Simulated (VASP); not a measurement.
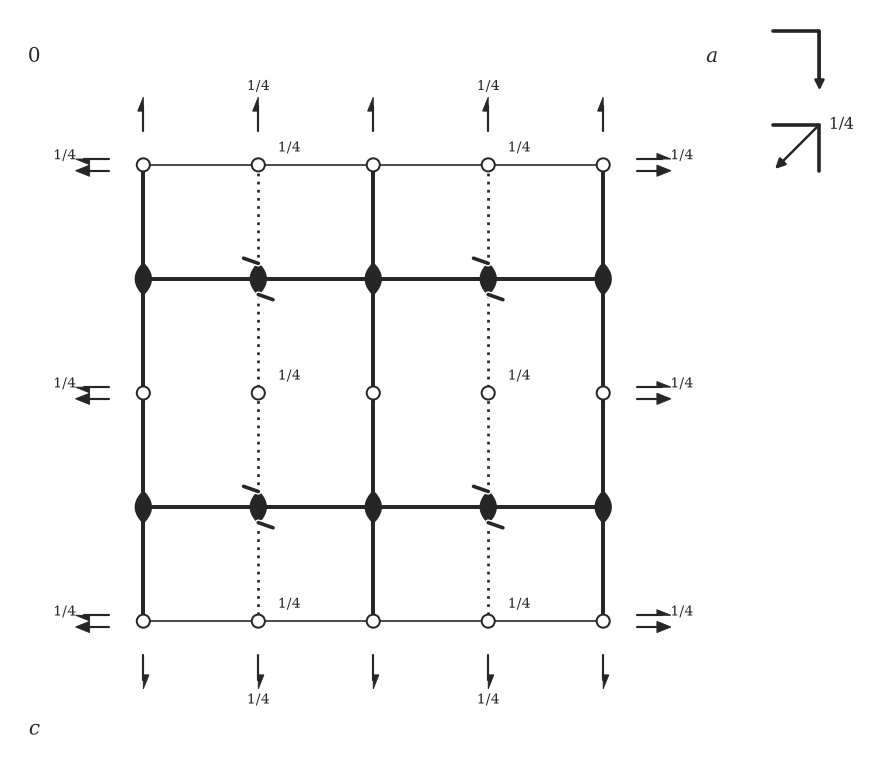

Symmetry elements of a space group, projected down b, computed from the operations of a computed or model structure of composition HfSi2.

Graphical symbols as in the International Tables (origin upper left, heights as fractions; handed screw axes are marked by their printed symbols).

Question: Which space group is it?

Answer: Cmcm, No. 63; C-centred orthorhombic, point group mmm, 16 general positions a cell.

Question: List the elements shown.

Answer: 2₁ axes along b at (1/4, 1/4), (1/4, 3/4), (3/4, 1/4), (3/4, 3/4); 2 axes along b at (1/4, 0), (1/4, 1/2), (3/4, 0), (3/4, 1/2); inversion centres at (0, 0), (0, 1/4; b height 1/4), (0, 1/2), (0, 3/4; b height 1/4), (1/2, 0), (1/2, 1/4; b height 1/4), (1/2, 1/2), (1/2, 3/4; b height 1/4); mirror planes normal to c, at z = 1/4, 3/4; mirror planes normal to a, at x = 0, 1/2; b glide planes normal to a, at x = 1/4, 3/4; a c glide plane normal to b at height 0; an n glide plane normal to b at height 1/4; 2 axes along a at height 0; 2₁ axes along a at height 1/4; 2₁ axes along c at heights 0, 1/4. Heights repeat every half period; positions are (c, a) fractions, modulo 1.

The BLYP+D3 cell relaxation behind this (6 atoms in its input) took 18 min of wall time on one MPI rank of Intel Xeon 6975P-C (Granite Rapids). Launch command: `mpirun -np 1 vasp_std > vasp.out`. The host was shared, so the time is rough.
